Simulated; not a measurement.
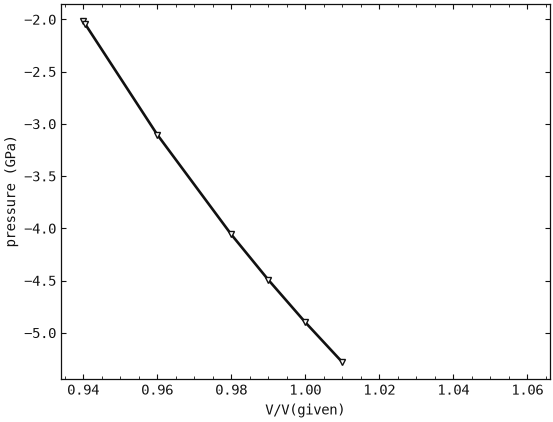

The plot gives the computed pressure against V/V(given) for Sb, space group Pm-3m (No. 221).

Structure:
```
Sb
1.0
     3.16000    0.00000    0.00000
     0.00000    3.16000    0.00000
     0.00000    0.00000    3.16000
Sb
1
Direct
  0.00000 0.00000 0.00000
```

Method: periodic Kohn-Sham DFT of a crystal at fixed atoms, scaled to the stated factor times the given cell; pressure positive in compression. Level: PBEsol.

method all-electron PAW; relativity scalar; k mesh 13×13×13; occupations Fermi–Dirac; smearing width 0.05 eV; nucleus Gaussian.

V(given) is 31.55 Å³/atom.

The points at V/V(given) 1.0200, 1.0400 and 1.0600 are left out of the plot. What values does the calculation give there?

```tsv
V/V(given)	pressure (GPa)
1.0200	-5.640
1.0400	-6.294
1.0600	-6.871
```

Keep in mind: no spin-orbit coupling on heavy atoms; the volumes run don't bracket the minimum of the energy, so any equilibrium value is extrapolated.

Cost: 10 timed runs behind this took 3.2 to 5.8 s of wall time each (median 3.3 s), on one thread of Arm Neoverse V1. Launch command: `dft run input.yaml --threads 1 --pin off --max-ram 3072MiB --backend cpu --events-out ev --progress --plain --runs-dir out`. The hosts were shared, so the times are rough. The program was a development build.
